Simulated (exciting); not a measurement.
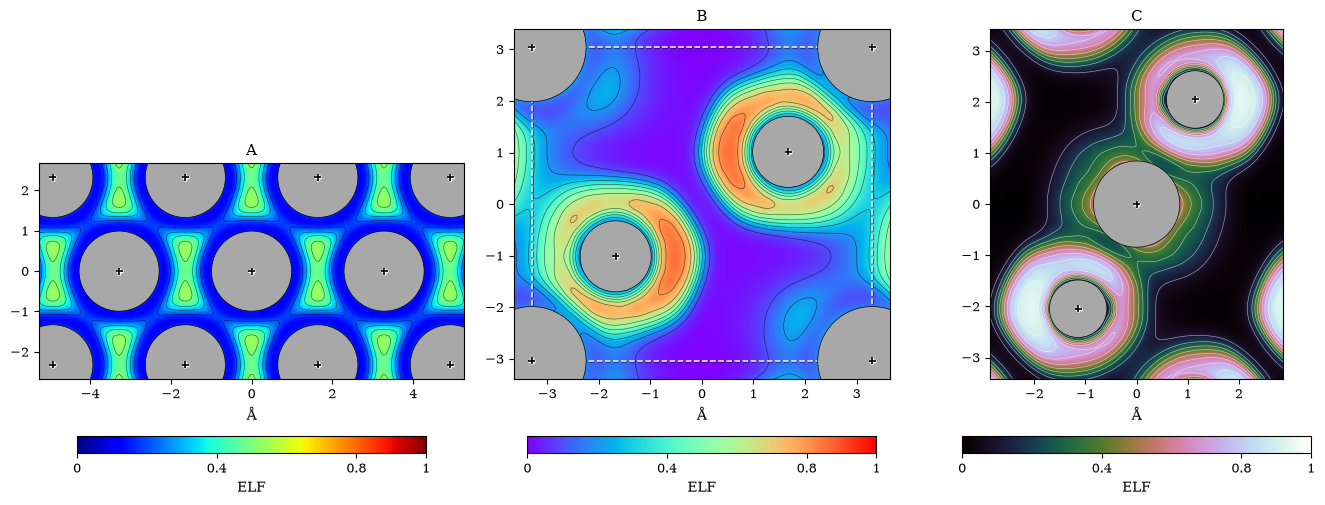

The electron localisation function of 3 systems, each on a plane through atoms (crosses mark nuclei in the plane; grey discs cover the cores).

These are results of Kohn-Sham DFT of a periodic cell, PBE, all-electron LAPW+lo, shipped species files in exciting, not measurements.

System 1: PtS2, the (110) plane of the conventional cell. Space group P-3m1.

```
CELL_PARAMETERS angstrom
3.54320 0.00000 0.00000
-1.77160 3.06850 0.00000
0.00000 0.00000 5.03880
ATOMIC_POSITIONS crystal
Pt 0.00000 0.00000 0.00000
S 0.66667 0.33333 0.77300
S 0.33333 0.66667 0.22700
```

System 2: Ti, the (011) plane of the conventional cell. Space group Im-3m.

```
CELL_PARAMETERS angstrom
3.28200 0.00000 0.00000
0.00000 3.28200 0.00000
0.00000 0.00000 3.28200
ATOMIC_POSITIONS crystal
Ti 0.00000 0.00000 0.00000
Ti 0.50000 0.50000 0.50000
```

System 3: TaSe2, the (110) plane of the conventional cell. Space group P-3m1; a cell that goes back to a database of computed crystals (as listed there, or changed since), not necessarily the ambient phase; not relaxed (largest force 0.3 eV/Å).

Q: Which map belongs to which system?

A: Panel A is system 2, Ti: the plane holds Ti. Ti–Ti (2.84 Å): the ELF is about 0.20 at the midpoint: no localised pair shows between them. Panel B is system 3, TaSe2: the plane holds Ta and Se. Ta–Se (2.60 Å): the ELF peaks at about 0.70 in the valence shell of Se, 1.0 Å from its nucleus, and is about 0.45 at the midpoint. Panel C is system 1, PtS2: the plane holds Pt and S. Pt–S (2.34 Å): the ELF peaks at about 0.85 in the valence shell of S, 0.8 Å from its nucleus, and is about 0.50 at the midpoint.

Wall times: PBE band structure (3 atoms), 5 min; PBE single point (2 runs), 38 s to 13 min each. They ran on one thread of Arm Neoverse V1 or Arm Neoverse V2. Launch command: `OMP_NUM_THREADS=1 exciting_smp`. The times give a sense of scale, and aren't a controlled comparison. The hosts were shared with other jobs, which can slow a run.
